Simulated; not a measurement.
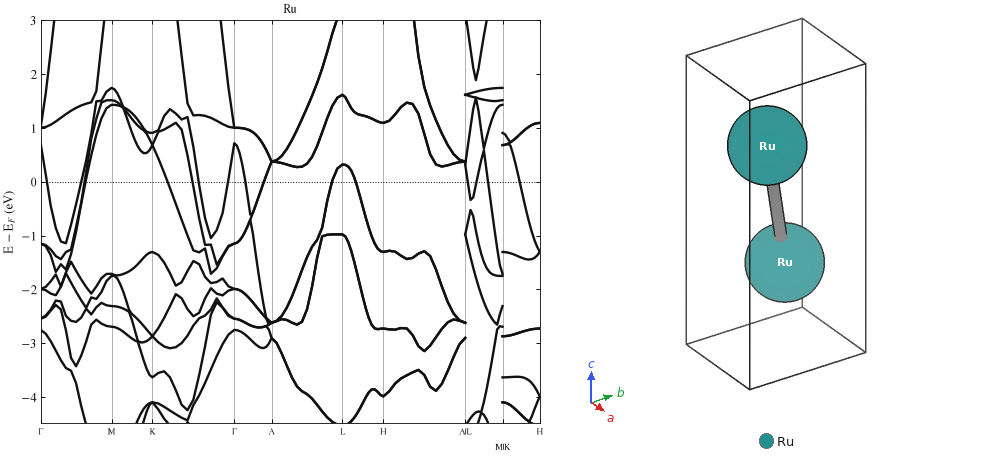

Band structure, beside the structure. Energies are counted from the Fermi level.

The material is hcp Ru, space group P6_3/mmc, 2 atoms in the cell; a = 2.706 Å, c = 4.453 Å (hexagonal axes).

Level of theory: PBE, built-in PAW, no spin polarisation, no spin-orbit coupling, 9×9×5 k mesh, 420 eV cutoff, Fermi-Dirac smearing of 0.05 eV.

Question: Does this material conduct, going by its bands?

Answer: A metal: 4 bands cross the Fermi level along this path.

Question: Which levels at H lie nearest to the Fermi level?

Answer: At H the nearest levels lie 1.30 eV below and 1.09 eV above the Fermi level.

Question: On which lines of the path do bands cross the Fermi level?

Answer: Bands cross the Fermi level on Γ–M, K–Γ, Γ–A, A–L, L–H, L–M and K–H, and not on M–K and H–A.

The k mesh is thin for a metal, so its Fermi level is uncertain. The cell is under a strain of +4 % (uniaxial). The cell is at −7 GPa in this functional.

The PBE band structure behind this (2 atoms in its input) took 2.9 s on 2 threads of AMD EPYC 7571, with a peak memory of 0.33 GiB. The host was shared, so the time is rough. The program was a development build.
